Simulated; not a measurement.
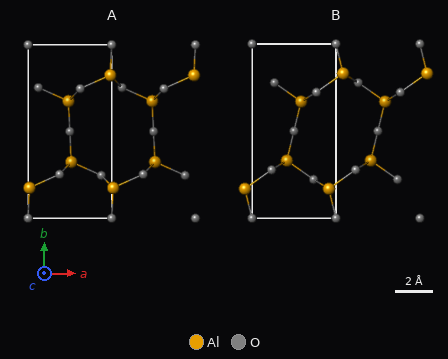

Two geometries of crystalline Al2O3 (set up in Pnnm), drawn at one scale. One is the start of a relaxation, the other its converged end. A ball-and-stick model of the cell of the calculation, repeated 2 × 1 × 1 with one cell outlined, seen along the c axis.

The calculation used an electronic-structure code, Kohn-Sham DFT of a periodic cell, r2SCAN, built-in PAW. (plane-wave cutoff 500 eV; k-point mesh 6 × 3 × 9; occupations fermi-dirac; smearing width 0.05 eV; no spin polarisation; cell and atoms relaxed; force threshold 0.01 eV/Å; at most 40 steps)

> Which of the two is the end point?

Structure B is the relaxed one. The run lets cell and atoms move. The largest moves relative to the cell, 0.70 Å, are those of O atoms. By element the largest moves are O 0.70 Å, Al 0.48 Å. Cell: a 4.614 → 4.627 Å (+0.3 %), b 9.563 → 9.609 Å (+0.5 %), c 3.120 → 2.996 Å (−4.0 %). Volume −3.2 %. Near-neighbour distances that change, for instance: Al–O 1.823 → 1.794 Å, Al–O 1.679 → 1.673 Å. Among the angles between lasting bonds that change: O–Al–O 116.8° → 111.7°, Al–O–Al 118.6° → 123.3°, O–Al–O 117.7° → 113.3°. The space group stays Pnnm (No. 58). The energy falls by 0.247 eV per cell of the calculation in 9 accepted moves (10 points after the start). Largest force component: 0.21 eV/Å at the start, 0.0081 eV/Å at the end. Pressure: −4.14 GPa at the start and 0.01 GPa at the end. At 1 point the geometry stayed and the basis and grid were re-selected for the new cell (energy shift of 1.9 meV per cell of the calculation at most each time). The run took 4.3 min on 4 threads of Intel(R) Xeon(R) Processor @ 2.50GHz (Skylake/Cascade Lake) (shared host), peak memory 0.84 GiB.
